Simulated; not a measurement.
**BiTePt: a trial structure relaxed**

Where does BiTePt go from the start given, structure listed in a database for this formula (P2_13, No. 198)?

Method: DFT PBE, scalar-relativistic, plane waves, PAW.

## (1) Starting point

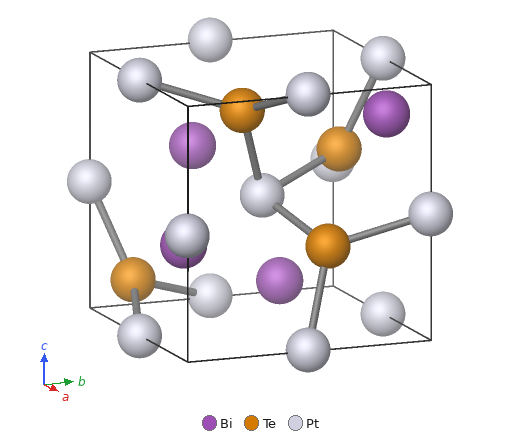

Start, viewed slightly off an axis; bismuth purple, tellurium orange, platinum light grey.

Structure file:

```xyz
12
Lattice="6.7216 0.0000 0.0000 0.0000 6.7216 0.0000 0.0000 0.0000 6.7216" Properties=species:S:1:pos:R:3 pbc="T T T"
Bi    5.8404    5.8404    5.8404
Bi    4.2420    0.8812    2.4796
Bi    2.4796    4.2420    0.8812
Bi    0.8812    2.4796    4.2420
Te    0.8498    0.8498    0.8498
Te    2.5110    5.8718    4.2106
Te    4.2106    2.5110    5.8718
Te    5.8718    4.2106    2.5110
Pt    3.3907    3.3907    3.3907
Pt    6.6917    3.3309    0.0299
Pt    0.0299    6.6917    3.3309
Pt    3.3309    0.0299    6.6917
```

## (2) A first look at the start

Contents of input.yaml:

```yaml
crystal:
  lattice:
    - [6.7215870189, 0.0, 0.0]
    - [0.0, 6.7215870189, 0.0]
    - [0.0, 0.0, 6.7215870189]
  atoms:
    - { symbol: Bi, position: [0.8689037, 0.8689037, 0.8689037] }
    - { symbol: Bi, position: [0.6310963, 0.1310963, 0.3689037] }
    - { symbol: Bi, position: [0.3689037, 0.6310963, 0.1310963] }
    - { symbol: Bi, position: [0.1310963, 0.3689037, 0.6310963] }
    - { symbol: Te, position: [0.12642889, 0.12642889, 0.12642889] }
    - { symbol: Te, position: [0.37357111, 0.87357112, 0.62642889] }
    - { symbol: Te, position: [0.62642889, 0.37357111, 0.87357112] }
    - { symbol: Te, position: [0.87357112, 0.62642889, 0.37357111] }
    - { symbol: Pt, position: [0.50445092, 0.50445092, 0.50445092] }
    - { symbol: Pt, position: [0.99554908, 0.49554908, 0.00445092] }
    - { symbol: Pt, position: [0.00445092, 0.99554908, 0.49554908] }
    - { symbol: Pt, position: [0.49554908, 0.00445092, 0.99554908] }
basis:
  ecutwfc: 420
kpoints:
  mp_grid: { grid: [4, 4, 4] }
hamiltonian:
  xc: pbe
scf:
  occupations: { method: gaussian, width: 0.1 }
  lower_state_search: "off"
output:
  forces: true
  stress: true
  eigenvalues: true
```

Run with:

```bash
> dft run input.yaml --threads 1 --pin off --max-ram 2560MiB --backend cpu --events-out ev --progress --plain --runs-dir out
```

Output, cut to the lines that bear on the results:

```text
Warning: RAYON_NUM_THREADS=1 ignored (pool sized by the plan → 1); use --threads N
[...]
Pseudopotentials: kind: paw
Pseudopotential: Bi, paw, valence charge 15, recommended cutoff 420 eV (normal), Bi.paw
Pseudopotential: Te, paw, valence charge 16, recommended cutoff 420 eV (normal), Te.paw
Pseudopotential: Pt, paw, valence charge 18, recommended cutoff 420 eV (normal), Pt.paw
Functional definition: PBE
[...]
Crystal: 12 atoms, lattice volume = 303.680 Å³
Basis set: ecut = 420 eV, 6031 PW (Γ), exchange–correlation on 90×90×90 points (8 copies of the dense FFT grid, shifted against one another)
Bands: 118, of which v1, the nominal top of the filled ones, is band 98 counted from 1 (97 counted from 0)
Symmetry: 12 space group operations
Space group: P213 (ITA 198), of the structure as read, at distance tolerance 6.7e-5 Å
k-points: 11 of 64 (time reversal used)
[...]
SCF iter   1: F=—  HF=-127602.041856 eV  |F-HF|=—  |Δ(HF+E_count)|=         —  Δρ=1.99e-3  dr2=9.35e-3  ethr=1.77e-3  ⟨swp⟩=6.6  Hψ=4945  notcnv=0  defer=45
[...]
SCF iter   7: F=-127602.043875 eV  HF=-127602.043875 eV  |F-HF|=1.14e-9  |Δ(HF+E_count)|=   1.74e-8  Δρ=3.94e-6  dr2=6.27e-8  ethr=5.10e-11  ⟨swp⟩=11.6  Hψ=6585  notcnv=0
[...]
SCF converged after 7 iterations
Free energy (F): -127602.043875 eV
[...]
E sigma→0 (E₀):  -127602.024539 eV
Entropy (-TS):   -0.038673 eV (-3.223 meV/atom)
Fermi energy:    13.667855 eV
[...]
--- Forces (eV/Å), atoms counted from 1 ---
  atom   1  Bi    -0.00682315    -0.00682315    -0.00682315
  atom   2  Bi     0.00682315     0.00682315    -0.00682315
  atom   3  Bi    -0.00682315     0.00682315     0.00682315
  atom   4  Bi     0.00682315    -0.00682315     0.00682315
  atom   5  Te     0.02892639     0.02892639     0.02892639
  atom   6  Te    -0.02892639    -0.02892639     0.02892639
  atom   7  Te     0.02892639    -0.02892639    -0.02892639
  atom   8  Te    -0.02892639     0.02892639    -0.02892639
[...]
--- Stress (GPa, compression-positive) ---
        1.982607      -0.000000       0.000000
       -0.000000       1.982607       0.000000
        0.000000      -0.000000       1.982607
  P = ⅓ Tr σ = 1.9826 GPa (19.826 kbar)
--- Band table (eV; the first three rows and the last of 11) ---
[...]
```

Run time: 42 s. Hardware: 1 thread of Arm Neoverse V1, shared host; peak memory 0.67 GiB.

The probe gives pressure 2.0 GPa, largest force 0.08 eV/Å, gap on this mesh none (metal). By this gap the next run takes a mesh of 6×6×6.

## (3) Relaxing cell and atoms

Edit input.yaml of step 2 so:

```diff
@@ -21,3 +21,3 @@
 kpoints:
-  mp_grid: { grid: [4, 4, 4] }
+  mp_grid: { grid: [6, 6, 6] }
 hamiltonian:
@@ -26,3 +26,2 @@
   occupations: { method: gaussian, width: 0.1 }
-  lower_state_search: "off"
 output:
@@ -31 +30,10 @@
   eigenvalues: true
+  write_density: true
+  write_potential: true
+  elf: true
+  volumetric_format: npy
+relax:
+  adjacent_minimum: "off"
+  f_tol: 0.01
+  max_steps: 80
+  cell: { stress_tol: 0.05 }
```

Run with:

```bash
> dft run input.yaml --threads 1 --pin off --max-ram 2560MiB --backend cpu --events-out ev --progress --plain --runs-dir out
```

Output:

```text
Warning: RAYON_NUM_THREADS=1 ignored (pool sized by the plan → 1); use --threads N
Engine: dft, aarch64-unknown-linux-gnu
[... 5 set-up lines as earlier in the session ...]
  parameter kappa = 0.804
  parameter beta = 0.06672455060314922
  exchange = pbe_x(kappa = kappa, mu = beta*pi^2/3)
  correlation = pbe_c(beta = beta)
Crystal: 12 atoms, lattice volume = 303.680 Å³
Basis set: ecut = 420 eV, 6031 PW (Γ), exchange–correlation on 90×90×90 points (8 copies of the dense FFT grid, shifted against one another)
Bands: 118, of which v1, the nominal top of the filled ones, is band 98 counted from 1 (97 counted from 0)
[... 2 set-up lines as earlier in the session ...]
k-points: 24 of 216 (time reversal used)
Non-local potential: Bi, projectors of the file, l = 0: 2, l = 1: 2, l = 2: 2, l = 3: 2
Non-local potential: Te, projectors of the file, l = 0: 2, l = 1: 2, l = 2: 2, l = 3: 2
Non-local potential: Pt, projectors of the file, l = 0: 3, l = 1: 2, l = 2: 2, l = 3: 1
PAW form: soft (Blöchl's): semilocal exchange-correlation on the pseudo side does not see the compensation charge
PAW one-centre angular grid: Bi, 590 points (default); XC on 64 Gauss nodes
PAW one-centre angular grid: Te, 590 points (default); XC on 64 Gauss nodes
PAW one-centre angular grid: Pt, 590 points (default); XC on 64 Gauss nodes
Initial density: superposition of atomic densities (neutral atoms: chi_scale 0, normalization atom), corrected by the library's trained network
Initial wavefunctions: pseudopotential atomic-orbital guess
Functional: x = pbe(κ = 0.804, μ = 0.2195149727645171), c = pbe(β = 0.06672455060314922)
SCF iter   1: F=—  HF=-127602.030852 eV  |F-HF|=—  |Δ(HF+E_count)|=         —  Δρ=2.28e-3  dr2=9.93e-3  ethr=1.77e-3  ⟨swp⟩=6.5  Hψ=10740  notcnv=0  defer=94
preconditioner: auto → Kerker (q_TF=auto, 2.536 Å⁻¹)  [metal: Δε(μ)=0.048 eV  Ē_g=14.271 eV  σ=0.100 eV  W_gap=0.27  n_scr=80 (ndim 8)  ℏωp=23.7 eV  f_vac=0.000  D(μ)=6.62/eV (n_scr^D=32)]
SCF iter   2: F=—  HF=-127602.032321 eV  |F-HF|=—  |Δ(HF+E_count)|=   1.47e-3  Δρ=1.29e-3  dr2=3.67e-3  ethr=5.07e-6  ⟨swp⟩=3.6  Hψ=6764  notcnv=0  defer=110
SCF iter   3: F=—  HF=-127602.032565 eV  |F-HF|=—  |Δ(HF+E_count)|=   2.44e-4  Δρ=2.27e-4  dr2=2.50e-4  ethr=1.87e-6  ⟨swp⟩=2.0  Hψ=4070  notcnv=0  defer=110
SCF iter   4: F=—  HF=-127602.032563 eV  |F-HF|=—  |Δ(HF+E_count)|=   1.79e-6  Δρ=9.87e-5  dr2=5.42e-5  ethr=1.28e-7  ⟨swp⟩=2.9  Hψ=4501  notcnv=0  defer=110
SCF iter   5: F=—  HF=-127602.032417 eV  |F-HF|=—  |Δ(HF+E_count)|=   1.46e-4  Δρ=3.38e-5  dr2=7.66e-6  ethr=2.77e-8  ⟨swp⟩=2.5  Hψ=3480  notcnv=0  defer=110
SCF iter   6: F=—  HF=-127602.032418 eV  |F-HF|=—  |Δ(HF+E_count)|=   2.61e-7  Δρ=1.13e-5  dr2=6.09e-7  ethr=3.91e-9  ⟨swp⟩=2.0  Hψ=4335  notcnv=0  defer=110
SCF iter   7: F=-127602.032418 eV  HF=-127602.032418 eV  |F-HF|=1.62e-8  |Δ(HF+E_count)|=   1.70e-8  Δρ=4.10e-6  dr2=7.45e-8  ethr=5.10e-11  ⟨swp⟩=16.8  Hψ=24331  notcnv=0
SCF 1 converged in 7 iterations: F = -127602.032418 eV  dr2 = 7.45e-8
relax step   1: F+E_penalty+E_count = -127602.03241768 eV  Δ(F+E_penalty+E_count) = +0.000e0 eV  max|allowed force component| = 3.938e-2 eV/Å  Δτ_max = 0.0000 Å  P = +1.925 GPa  Ω = 303.680 Å³  (7 SCF iters, dr2 threshold 1.00e-7 eV, accepted)
[... 14 lines left out ...]
relax step   2: F+E_penalty+E_count = -127601.94706733 eV  Δ(F+E_penalty+E_count) = +8.535e-2 eV  max|allowed force component| = 9.874e-2 eV/Å  Δτ_max = 0.0241 Å  P = -2.949 GPa  Ω = 321.517 Å³  energy of the carried Pulay correction = -4.890e-3 eV  (7 SCF iters, dr2 threshold 1.20e-6 eV, rejected (line search))
[... 15 lines left out ...]
relax step   3: F+E_penalty+E_count = -127602.06906872 eV  Δ(F+E_penalty+E_count) = -3.665e-2 eV  max|allowed force component| = 9.840e-3 eV/Å  Δτ_max = 0.0073 Å  P = -0.143 GPa  Ω = 310.542 Å³  energy of the carried Pulay correction = -1.915e-3 eV  (10 SCF iters, accepted)
[... 10 lines left out ...]
relax step   4: F+E_penalty+E_count = -127602.06930982 eV  Δ(F+E_penalty+E_count) = -2.411e-4 eV  max|allowed force component| = 7.021e-3 eV/Å  Δτ_max = 0.0100 Å  P = -0.011 GPa  Ω = 310.084 Å³  energy of the carried Pulay correction = -1.788e-3 eV  (6 SCF iters, dr2 threshold 5.14e-8 eV, accepted)
[... 19 lines left out ...]
relax step   5: F+E_penalty+E_count = -127602.07100358 eV  Δ(F+E_penalty+E_count) = -1.694e-3 eV  max|allowed force component| = 7.020e-3 eV/Å  Δτ_max = 0.0000 Å  P = -0.015 GPa  Ω = 310.084 Å³  stress off target by 1.47e-2 GPa  SCF on the basis re-selected at this cell (its energy is not comparable with the rows above)  (10 SCF iters)
basis re-selected at this cell: Δ(F+E_penalty+E_count) = -1.694e-3 eV, ΔP = -0.004 GPa vs the last step (what re-selecting the basis moved, of the pressure what is left beyond the Pulay correction that the steps carried, after the strain that the cell walked since its last selection, with what the two solves' SCF thresholds leave and, on support functions, any second-order correction that the steps lacked; it is no measure of the basis error at this ecutwfc). The dense FFT grid was sized anew with the basis: this SCF ran on 48×48×48 points, the steps before it on 45×45×45, so part of this shift can come from that change (see relax.cell in the input reference). This SCF's stress stands 1.47e-2 GPa from its target on what of the cell is left free (relax.cell.stress_tol is 5.00e-2 GPa) and its largest allowed force component is 7.02e-3 eV/Å (relax.f_tol is 1.00e-2 eV/Å): within both
SCF converged after 10 iterations
Free energy (F): -127602.071004 eV
Harris-Foulkes:  -127602.071004 eV  (|F-HF|=1.46e-11)
Internal energy: -127602.036331 eV  (E = F + TS)
E sigma→0 (E₀):  -127602.053667 eV
Entropy (-TS):   -0.034673 eV (-2.889 meV/atom)
Fermi energy:    13.313189 eV
--- Per-component energies (eV) ---
  E_band       = -2268.911360
  E_kinetic    = 4485.219143
  E_local      = -18886.930850  (includes V_loc(G=0)·N_el)
  E_nonlocal   = 1801.995497
  E_hartree    = 8181.605578
  E_xc         = -2149.531351
  E_vxc        = -2205.370632  (∫ρ·V_xc dr)
  E_paw        = -99123.756154  (= ΣΔE_a)
  E_vpaw       = -3827.034038  (= ΣTr[D̂ρ^β])
  E_aug_tail   = -0.001636  (compensation charges beyond the density's cutoff)
  E_ewald      = -21910.636559
  E_smearing   = -0.034673  (= −TS)
  E_closure    = -0.000000  (closes the sum)
  Σ components = -127602.071004   (vs F -127602.071004, Δ=0.00e0)
--- Forces (eV/Å), atoms counted from 1 ---
  atom   1  Bi    -0.00649894    -0.00649894    -0.00649894
  atom   2  Bi     0.00649894     0.00649894    -0.00649894
  atom   3  Bi    -0.00649894     0.00649894     0.00649894
  atom   4  Bi     0.00649894    -0.00649894     0.00649894
  atom   5  Te    -0.00702008    -0.00702008    -0.00702008
  atom   6  Te     0.00702008     0.00702008    -0.00702008
  atom   7  Te    -0.00702008     0.00702008     0.00702008
  atom   8  Te     0.00702008    -0.00702008     0.00702008
  atom   9  Pt    -0.00210885    -0.00210885    -0.00210885
  atom  10  Pt     0.00210885     0.00210885    -0.00210885
  atom  11  Pt    -0.00210885     0.00210885     0.00210885
  atom  12  Pt     0.00210885    -0.00210885     0.00210885
  max |Σ_I F_I| component: 2.03e-16 eV/Å
--- Stress (GPa, compression-positive) ---
       -0.014702      -0.000000       0.000000
       -0.000000      -0.014702       0.000000
        0.000000      -0.000000      -0.014702
  P = ⅓ Tr σ = -0.0147 GPa (-0.147 kbar)
--- Band table (eV; the first three rows and the last of 24) ---
  k-point 0: bands = ["-85.1292", "-85.1292", "-85.1292", "-85.1292", "-39.4017", "-39.4017", "-39.4017", "-39.4015", "-39.4015", "-39.4015", "-39.4015", "-39.4015", "-39.3187", "-39.3186", "-39.3186", "-39.3186", "-24.1061", "-24.1061", "-24.1061", "-24.1057", "-24.1057", "-24.1057", "-24.1048", "-24.1048", "-24.0919", "-24.0919", "-24.0919", "-24.0915", "-24.0910", "-24.0910", "-24.0910", "-24.0910", "-24.0910", "-24.0904", "-24.0904", "-24.0904", "-9.7756", "-9.7692", "-9.7692", "-9.7692", "-9.7315", "-9.7315", "-9.7315", "-9.7260", "-9.7260", "-9.7194", "-9.7194", "-9.7194", "-9.6613", "-9.6613", "-9.6613", "-9.6524", "-9.6524", "-9.6524", "-9.6416", "-9.6416", "-0.1502", "1.4539", "1.4539", "1.4539", "2.5455", "2.5455", "2.5455", "3.4417", "7.5008", "7.5008", "7.5008", "8.2181", "8.2181", "8.2181", "8.7521", "8.7521", "8.8186", "8.8186", "8.8186", "9.4088", "9.4088", "9.4088", "9.9207", "9.9207", "10.1447", "10.1447", "10.1447", "10.2488", "10.2732", "10.2732", "10.3434", "10.3434", "10.3434", "10.9729", "10.9729", "10.9729", "11.0169", "12.1133", "12.1133", "12.1133", "12.5579", "12.5579", "12.5579", "13.4403", "15.4424", "15.4424", "15.4424", "15.9732", "16.0242", "16.0242", "16.0242", "16.6374", "16.6374", "18.4332", "18.4332", "18.4332", "19.0900", "19.0900", "19.0900", "19.7770", "20.1443", "20.1443"]
[... 3 lines left out ...]
--- Relaxed structure (4 steps of the walk, 3 accepted, 1 SCFs on fresh bases) ---
  F+E_penalty+E_count = -127602.07100358 eV   max|allowed force component| = 7.020e-3 eV/Å   (the final SCF, on the basis selected at the relaxed cell)
  cell:  # Å, volume = 310.0837 Å³
    - [6.768508538008794, -1.5407439555097887e-33, -4.8790225257809966e-33]
    - [-1.0271626370065257e-33, 6.768508538008794, 1.2839532962581572e-34]
    - [-5.3926038442842604e-33, 6.419766481290786e-34, 6.768508538008794]
  atoms:
    - { symbol: Bi, position: [0.8691306519856079, 0.8691306519856079, 0.8691306519856079] }
    - { symbol: Bi, position: [0.6308693480143919, 0.13086934801439187, 0.369130651985608] }
    - { symbol: Bi, position: [0.369130651985608, 0.6308693480143919, 0.13086934801439187] }
    - { symbol: Bi, position: [0.13086934801439187, 0.369130651985608, 0.6308693480143919] }
    - { symbol: Te, position: [0.12714260037987948, 0.12714260037987948, 0.12714260037987948] }
    - { symbol: Te, position: [0.37285739962012043, 0.8728573996201207, 0.6271426003798793] }
    - { symbol: Te, position: [0.6271426003798793, 0.37285739962012043, 0.8728573996201207] }
    - { symbol: Te, position: [0.8728573996201207, 0.6271426003798793, 0.37285739962012043] }
    - { symbol: Pt, position: [0.5048585209679974, 0.5048585209679974, 0.5048585209679974] }
    - { symbol: Pt, position: [0.9951414790320026, 0.4951414790320025, 0.004858520967997417] }
    - { symbol: Pt, position: [0.004858520967997418, 0.9951414790320026, 0.4951414790320025] }
    - { symbol: Pt, position: [0.4951414790320025, 0.004858520967997417, 0.9951414790320026] }
```

It took 13 min on 1 thread of Arm Neoverse V1, shared host; peak memory 0.96 GiB.

The steps of the relaxation:

| step | energy from step 1 (eV/cell) | largest force component (eV/Å) | pressure (GPa) | volume (Å³) |
| --- | --- | --- | --- | --- |
| 1 | 0.0000 | 0.0394 | 1.93 | 303.68 |
| 2 | 0.0854 | 0.0987 | -2.95 | 321.52 |
| 3 | -0.0367 | 0.0098 | -0.14 | 310.54 |
| 4 | -0.0369 | 0.0070 | -0.01 | 310.08 |
| 5 | -0.0386 | 0.0070 | -0.01 | 310.08 |

Step 1 is the start. Step 5 repeats the geometry before it on a plane-wave basis chosen anew for that cell, so its energy need not be comparable with the rows above. Step 2 was tried and not accepted.

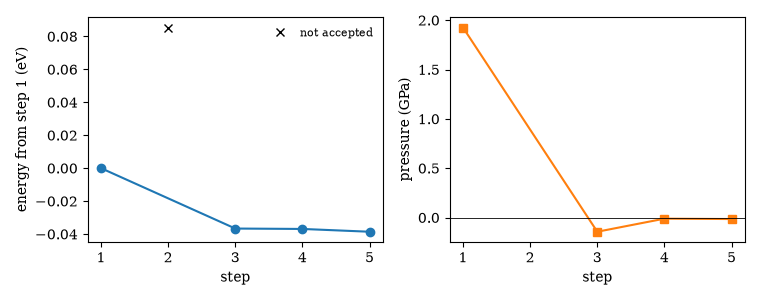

Energy and pressure along the relaxation.

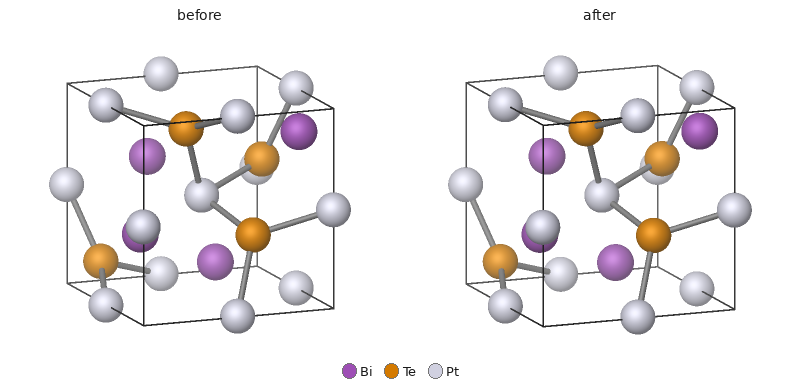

The structure before (left) and after (right) the relaxation, drawn at the same scale. The change is too small to see at this scale.

|  | before | after | change |
| --- | --- | --- | --- |
| a (Å) | 6.722 | 6.769 | +0.7 % |
| b (Å) | 6.722 | 6.769 | +0.7 % |
| c (Å) | 6.722 | 6.769 | +0.7 % |
| volume (Å³/atom) | 25.31 | 25.84 | +2.1 % |
| shortest distance (Å) | 2.757 | 2.773 | +0.6 % |
| space group (0.01 Å) | P2_13 | P2_13 | same |

Forces and stress were held to the start's 12 operations: a distortion of lower symmetry was not tested.

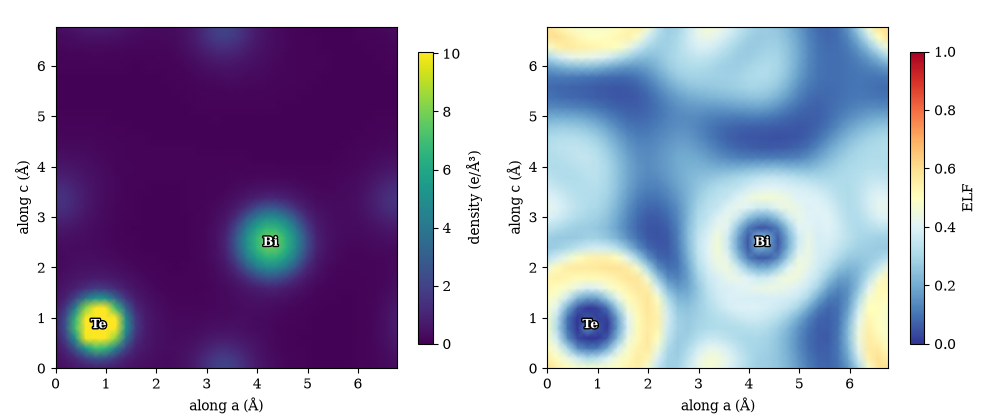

Density (left) and ELF (right) in a lattice plane of the grid's cell (edges 6.77 and 6.77 Å, at 0.127 of the third edge), which holds Bi and Te. Only atoms in the plane are labelled; the density scale stops at 10.07 e/Å³. Both are smooth fields of the valence electrons: close to the nuclei they are not physical.

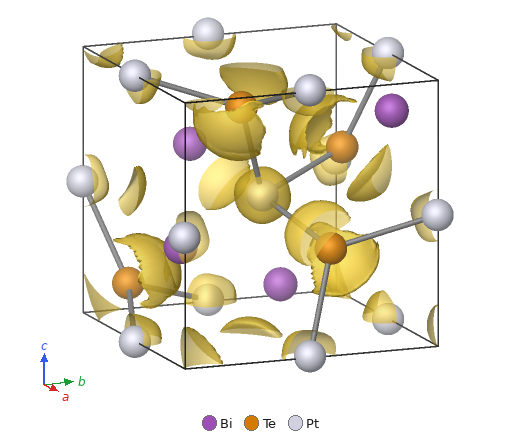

Surface of ELF = 0.57, drawn in one cell.

The highest ELF values outside the cores: 0.70 on the Te–Bi line, 1.3 Å from Te; 0.63 beside Te, off the lines to its neighbours, 1.3 Å from Te; 0.56 on the Te–Pt line, 1.2 Å from Te.

[end of part 1 of 2]
